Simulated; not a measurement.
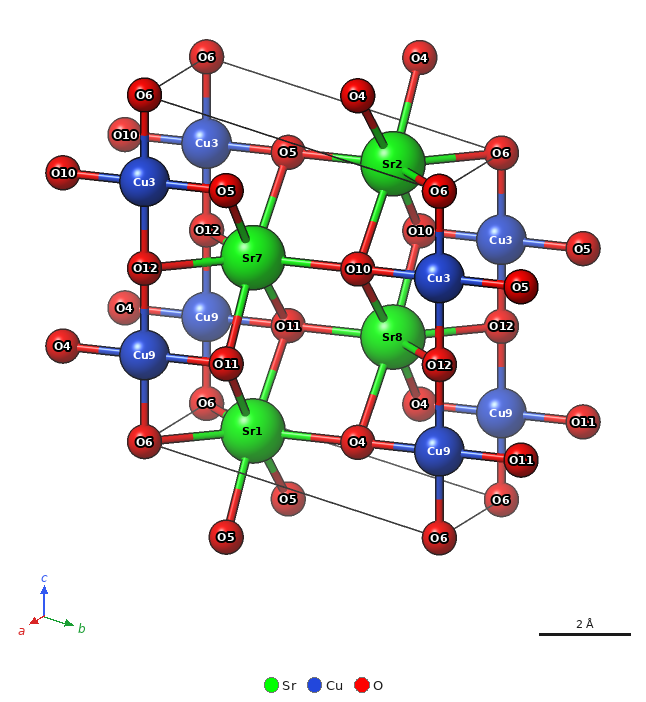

Fig. 1: The structure as given in the input (ball-and-stick view of the reduced cell, seen slightly off an axis; bonded neighbours outside the cell are drawn too; atoms are numbered from 1 in the order of the input).

## Sr2CuO3: one change and its effect

System: Sr2CuO3 (12 atoms in the cell).
Method of run 1: DFT PBE, scalar-relativistic, plane waves, PAW, spin-polarised.

The structure derives from an entry of the Crystallography Open Database. Text and figures count atoms from 1; the logs count them from 0 in places.

### Input, run 1
```yaml
crystal:
  lattice:
    - [1.7725442863, -1.9859968129, -6.3354964077]
    - [-1.7725442863, -1.9859968129, -6.3354964077]
    - [0.0, 7.9439872517, 0.0]
  atoms:
    - { symbol: Sr, position: [0.3532577886, -0.6467422114, -0.0733711057] }
    - { symbol: Sr, position: [-0.3532577886, -0.3532577886, 0.0733711057] }
    - { symbol: Cu, position: [0.0, 0.0, 0.25], spin: 1.0 }
    - { symbol: O, position: [0.1547540286, -0.8452459714, -0.1726229857] }
    - { symbol: O, position: [-0.1547540286, -0.1547540286, 0.1726229857] }
    - { symbol: O, position: [0.0, 0.0, 0.0] }
    - { symbol: Sr, position: [0.3532577886, -0.6467422114, 0.4266288943] }
    - { symbol: Sr, position: [-0.3532577886, -0.3532577886, 0.5733711057] }
    - { symbol: Cu, position: [0.0, 0.0, 0.75], spin: 1.0 }
    - { symbol: O, position: [0.1547540286, -0.8452459714, 0.3273770143] }
    - { symbol: O, position: [-0.1547540286, -0.1547540286, 0.6726229857] }
    - { symbol: O, position: [0.0, 0.0, 0.5] }
basis:
  ecutwfc: 420
  ecutrho_ratio: 4
kpoints:
  mp_grid: { grid: [6, 6, 4] }
hamiltonian:
  xc: pbe
scf:
  occupations: { method: gaussian, width: 0.05 }
  lower_state_search: "off"
output:
  forces: true
  stress: true
  eigenvalues: true
  populations: true
magnetization:
  spin_polarized: true
```

Command:
```bash
dft run input.yaml --threads 2 --pin off --max-ram 5120MiB --backend cpu --events-out ev --progress --plain --runs-dir out
```

Hardware: 2 threads of Intel Xeon @ 2.70GHz, 189 GiB of memory available, shared host.

### Output, shortened to warnings, some set-up lines, iterations and results (run 1)
```
Basis set: ecut = 420 eV, 3475 PW (Γ), exchange–correlation on 96×96×108 points (8 copies of the dense FFT grid, shifted against one another)
Symmetry: 8 space group operations
k-points: 47 of 144
Initial density: superposition of atomic densities (chi_scale 0.1, normalization cell, long waves kept (reshape's long-wave potential 0.06 eV rms))
[...]
SCF iter   1: F=—  HF=-30847.514596 eV  |F-HF|=—  |Δ(HF+E_count)|=         —  Δρ=9.69e-2 (↑9.69e-2 ↓5.71e-2)  dr2=4.20e1  dr2_m=1.06e0  M=0.836 μB ∫|m|=1.105 μB  β_m=0.30  …
SCF iter   2: F=—  HF=-30844.407262 eV  |F-HF|=—  |Δ(HF+E_count)|=    3.11e0  Δρ=5.38e-2 (↑2.96e-2 ↓5.38e-2)  dr2=6.50e0  dr2_m=1.64e0  M=0.500 μB ∫|m|=0.615 μB  β_m=0.30  …
SCF iter   3: F=—  HF=-30842.953465 eV  |F-HF|=—  |Δ(HF+E_count)|=    1.45e0  Δρ=3.66e-2 (↑3.66e-2 ↓1.64e-2)  dr2=4.67e0  dr2_m=7.22e-1  M=0.500 μB ∫|m|=0.643 μB  β_m=0.30  …
SCF iter   4: F=—  HF=-30842.096221 eV  |F-HF|=—  |Δ(HF+E_count)|=   8.57e-1  Δρ=2.19e-2 (↑2.19e-2 ↓1.49e-2)  dr2=1.20e0  dr2_m=4.46e-1  M=0.500 μB ∫|m|=0.605 μB  β_m=0.30  …
SCF iter   5: F=—  HF=-30841.862990 eV  |F-HF|=—  |Δ(HF+E_count)|=   2.33e-1  Δρ=2.18e-2 (↑7.92e-3 ↓2.18e-2)  dr2=3.54e-1  dr2_m=3.11e-1  M=0.500 μB ∫|m|=0.578 μB  β_m=0.30  …
[... 8 lines ...]
SCF iter  14: F=—  HF=-30841.920140 eV  |F-HF|=—  |Δ(HF+E_count)|=   3.97e-6  Δρ=6.12e-5 (↑4.46e-5 ↓6.12e-5)  dr2=1.44e-5  dr2_m=1.94e-7  M=0.495 μB ∫|m|=0.548 μB  β_m=0.74  …
SCF iter  15: F=—  HF=-30841.920137 eV  |F-HF|=—  |Δ(HF+E_count)|=   2.34e-6  Δρ=8.13e-6 (↑6.41e-6 ↓8.13e-6)  dr2=2.12e-7  dr2_m=1.85e-9  M=0.495 μB ∫|m|=0.548 μB  β_m=0.76  …
SCF iter  16: F=—  HF=-30841.920138 eV  |F-HF|=—  |Δ(HF+E_count)|=   1.04e-7  Δρ=5.05e-6 (↑3.79e-6 ↓5.05e-6)  dr2=1.23e-7  dr2_m=1.64e-9  M=0.495 μB ∫|m|=0.548 μB  β_m=0.83  …
SCF iter  17: F=-30841.920138 eV  HF=-30841.920138 eV  |F-HF|=2.73e-10  |Δ(HF+E_count)|=   2.51e-8  Δρ=1.27e-6 (↑1.27e-6 ↓8.61e-7)  dr2=7.12e-9  dr2_m=1.30e-10  M=0.495 μB …
SCF 1 converged in 17 iterations: F = -30841.920138 eV  dr2 = 7.12e-9
SCF converged after 17 iterations
Magnetization: 0.4954 μB (57.2477 up, 56.7523 down)
Absolute magnetization: 0.5426 μB (∫|ρ↑−ρ↓|, with the PAW one-centre terms)
Spin contamination: 0.0010 ħ² per cell (⟨S²⟩ above its minimum at these occupations)
Per-site moments (μB) at R_I (Å): [(0.0004251997379741561, 1.037536383175828), (0.0004251997379741864, 1.0375363831758286), (0.14028922893995846, 0.8088659636247324), (0.025294315675583583, 0.8088659636247325), (0.02529431567558364, 0.8088659636247324), (0.0495111475369421, 0.8192236853315625), …
Free energy (F): -30841.920138 eV
Harris-Foulkes:  -30841.920138 eV  (|F-HF|=2.73e-10)
Internal energy: -30841.919776 eV  (E = F + TS)
E sigma→0 (E₀):  -30841.919957 eV
Entropy (-TS):   -0.000361 eV (-0.030 meV/atom)
Fermi energy:    9.982715 eV
--- Per-component energies (eV) ---
  E_band       = -1178.530346
  E_kinetic    = 2632.114882
  E_local      = -16271.715586  (includes V_loc(G=0)·N_el)
  E_nonlocal   = 1872.355032
  E_hartree    = 6653.111296
  E_xc         = -1321.079598
  E_vxc        = -1452.070991  (∫ρ·V_xc dr)
  E_paw        = -15044.229827  (= ΣΔE_a)
  E_vpaw       = -1265.445129  (= ΣTr[D̂ρ^β])
  E_aug_tail   = 0.015267  (compensation charges beyond the density's cutoff)
  E_ewald      = -9362.491242
  E_smearing   = -0.000361  (= −TS)
  E_closure    = 0.000000  (closes the sum)
  Σ components = -30841.920138   (vs F -30841.920138, Δ=0.00e0)
--- Forces (eV/Å), atoms counted from 1 ---
  atom   1  Sr    -0.00000000     0.00000524     0.00407252
  atom   2  Sr     0.00000000    -0.00000524    -0.00407252
  atom   3  Cu     0.00000000     0.00000000     0.00000000
  atom   4  O      0.00000000     0.00002197    -0.00709736
  atom   5  O      0.00000000    -0.00002197     0.00709736
  atom   6  O      0.00000000     0.00000000     0.00000000
  atom   7  Sr    -0.00000000     0.00000524     0.00407252
  atom   8  Sr     0.00000000    -0.00000524    -0.00407252
  atom   9  Cu     0.00000000     0.00000000     0.00000000
  atom  10  O      0.00000000     0.00002197    -0.00709736
  atom  11  O      0.00000000    -0.00002197     0.00709736
  atom  12  O      0.00000000    -0.00000000     0.00000000
  max |Σ_I F_I| component: 3.47e-18 eV/Å
--- Stress (GPa, compression-positive) ---
        0.027270       0.000000       0.000000
        0.000000       0.016179      -0.000045
        0.000000      -0.000045       0.055964
  P = ⅓ Tr σ = 0.0331 GPa (0.331 kbar)
--- Löwdin populations: 12 sites ---
[...]
```

Run 2 used a changed input.

### The two runs side by side

| quantity | run 1 | run 2 |
| --- | --- | --- |
| outcome | converged | converged |
| free energy per atom (eV) | −2570.1600 | −2570.1624 |
| gap on the mesh (eV) | 0.00 | 0.35 |
| net moment of the cell (μB) | 0.50 | 0.00 |
| absolute moment of the cell (μB) | 0.54 | 0.93 |
| pressure (GPa) | 0.03 | 0.05 |
| largest force (eV/Å) | 0.007 | 0.020 |
| SCF iterations | 17 | 19 |
| irreducible k-points | 47 | 47 |
| plane waves at Γ | 3475 | 3475 |
| wall time (shared host) | 77 s | 53 s |

Which change of the input explains these differences?

The change (lines with − go, lines with + come):
```diff
-    - { symbol: Cu, position: [0.0, 0.0, 0.75], spin: 1.0 }
+    - { symbol: Cu, position: [0.0, 0.0, 0.75], spin: -1.0 }
```

With the same functional and potentials, run 2 lies 2.4 meV per atom lower. A gap of 0.35 eV opens on the mesh, where run 1 has none. The net moment of the cell goes from 0.50 to 0.00 μB. The SCF takes 19 iterations against 17. On the same kind of shared host run 2 took about 0.69 times as long.

### Output, shortened to warnings, some set-up lines, iterations and results (run 2)
```
Basis set: ecut = 420 eV, 3475 PW (Γ), exchange–correlation on 96×96×108 points (8 copies of the dense FFT grid, shifted against one another)
Symmetry: 4 space group operations
k-points: 47 of 144
Initial density: superposition of atomic densities (chi_scale 0.1, normalization cell, long waves kept (reshape's long-wave potential 0.06 eV rms))
[...]
SCF iter   1: F=—  HF=-30847.588812 eV  |F-HF|=—  |Δ(HF+E_count)|=         —  Δρ=7.77e-2 (↑7.77e-2 ↓7.77e-2)  dr2=4.02e1  dr2_m=9.64e-1  M=0.000 μB ∫|m|=1.156 μB  β_m=0.30  …
SCF iter   2: F=—  HF=-30844.429155 eV  |F-HF|=—  |Δ(HF+E_count)|=    3.16e0  Δρ=3.74e-2 (↑3.74e-2 ↓3.74e-2)  dr2=6.40e0  dr2_m=9.80e-1  M=0.000 μB ∫|m|=1.009 μB  β_m=0.30  …
SCF iter   3: F=—  HF=-30843.040251 eV  |F-HF|=—  |Δ(HF+E_count)|=    1.39e0  Δρ=2.30e-2 (↑2.30e-2 ↓2.30e-2)  dr2=4.90e0  dr2_m=2.40e-1  M=0.000 μB ∫|m|=1.203 μB  β_m=0.30  …
SCF iter   4: F=—  HF=-30842.132846 eV  |F-HF|=—  |Δ(HF+E_count)|=   9.07e-1  Δρ=1.41e-2 (↑1.41e-2 ↓1.41e-2)  dr2=1.17e0  dr2_m=2.08e-1  M=0.000 μB ∫|m|=1.130 μB  β_m=0.30  …
SCF iter   5: F=—  HF=-30841.893276 eV  |F-HF|=—  |Δ(HF+E_count)|=   2.40e-1  Δρ=1.54e-2 (↑1.54e-2 ↓1.54e-2)  dr2=3.55e-1  dr2_m=2.56e-1  M=0.000 μB ∫|m|=0.996 μB  β_m=0.30  …
[... 10 lines ...]
SCF iter  16: F=—  HF=-30841.948770 eV  |F-HF|=—  |Δ(HF+E_count)|=   1.20e-6  Δρ=1.34e-5 (↑1.34e-5 ↓1.34e-5)  dr2=6.57e-7  dr2_m=1.00e-7  M=0.000 μB ∫|m|=0.944 μB  β_m=0.70  …
SCF iter  17: F=-30841.948770 eV  HF=-30841.948770 eV  |F-HF|=9.96e-9  |Δ(HF+E_count)|=   1.26e-7  Δρ=4.72e-6 (↑4.72e-6 ↓4.72e-6)  dr2=5.58e-8  dr2_m=9.31e-9  M=0.000 μB …
SCF iter  18: F=-30841.948770 eV  HF=-30841.948770 eV  |F-HF|=4.73e-10  |Δ(HF+E_count)|=   3.78e-8  Δρ=1.35e-6 (↑1.35e-6 ↓1.35e-6)  dr2=3.94e-9  dr2_m=1.61e-9  M=0.000 μB …
SCF iter  19: F=-30841.948770 eV  HF=-30841.948770 eV  |F-HF|=1.35e-10  |Δ(HF+E_count)|=   1.54e-9  Δρ=3.79e-7 (↑3.79e-7 ↓3.79e-7)  dr2=3.33e-10  dr2_m=1.25e-10  M=0.000 μB …
SCF 1 converged in 19 iterations: F = -30841.948770 eV  dr2 = 3.33e-10
SCF converged after 19 iterations
Magnetization: 0.0000 μB (57.0000 up, 57.0000 down)
Absolute magnetization: 0.9337 μB (∫|ρ↑−ρ↓|, with the PAW one-centre terms)
Spin contamination: 0.3271 ħ² per cell (⟨S²⟩ above its minimum at these occupations)
Per-site moments (μB) at R_I (Å): [(-0.0017627096314896523, 1.037536383175828), (0.0017627096314896487, 1.0375363831758286), (0.2757833352439469, 0.8088659636247324), (-0.04457732337604805, 0.8088659636247325), (0.04457732337604794, 0.8088659636247324), (6.960222031143656e-16, 0.8192236853315625), …
Free energy (F): -30841.948770 eV
Harris-Foulkes:  -30841.948770 eV  (|F-HF|=1.35e-10)
Internal energy: -30841.948770 eV  (E = F + TS)
E sigma→0 (E₀):  -30841.948770 eV
Fermi energy:    9.971117 eV
--- Per-component energies (eV) ---
  E_band       = -1179.918285
  E_kinetic    = 2632.025371
  E_local      = -16269.629852  (includes V_loc(G=0)·N_el)
  E_nonlocal   = 1871.746710
  E_hartree    = 6651.223643
  E_xc         = -1321.116808
  E_vxc        = -1452.118653  (∫ρ·V_xc dr)
  E_paw        = -15043.721862  (= ΣΔE_a)
  E_vpaw       = -1264.406901  (= ΣTr[D̂ρ^β])
  E_aug_tail   = 0.015271  (compensation charges beyond the density's cutoff)
  E_ewald      = -9362.491242
  E_smearing   = -0.000000  (= −TS)
  E_closure    = 0.000000  (closes the sum)
  Σ components = -30841.948770   (vs F -30841.948770, Δ=0.00e0)
--- Forces (eV/Å), atoms counted from 1 ---
  atom   1  Sr     0.00000000     0.00049960     0.01395316
  atom   2  Sr     0.00000000    -0.00049960    -0.01395316
  atom   3  Cu     0.00000000     0.00000000     0.00000000
  atom   4  O      0.00000000     0.00098612    -0.02002811
  atom   5  O      0.00000000    -0.00098612     0.02002811
  atom   6  O      0.00000000    -0.00000000    -0.00000000
  atom   7  Sr     0.00000000     0.00049960     0.01395316
  atom   8  Sr     0.00000000    -0.00049960    -0.01395316
  atom   9  Cu     0.00000000     0.00000000     0.00000000
  atom  10  O      0.00000000     0.00098612    -0.02002811
  atom  11  O      0.00000000    -0.00098612     0.02002811
  atom  12  O      0.00000000     0.00000000     0.00000000
  max |Σ_I F_I| component: 1.56e-18 eV/Å
--- Stress (GPa, compression-positive) ---
        0.031133       0.000000       0.000000
        0.000000      -0.083346       0.000310
        0.000000       0.000310       0.207797
  P = ⅓ Tr σ = 0.0519 GPa (0.519 kbar)
--- Löwdin populations: 12 sites ---
  site symbol       q [e]    m [muB]
[...]
```

For run 2: Semilocal DFT without U tends to delocalise the d electrons of such compounds and to underestimate the gap.
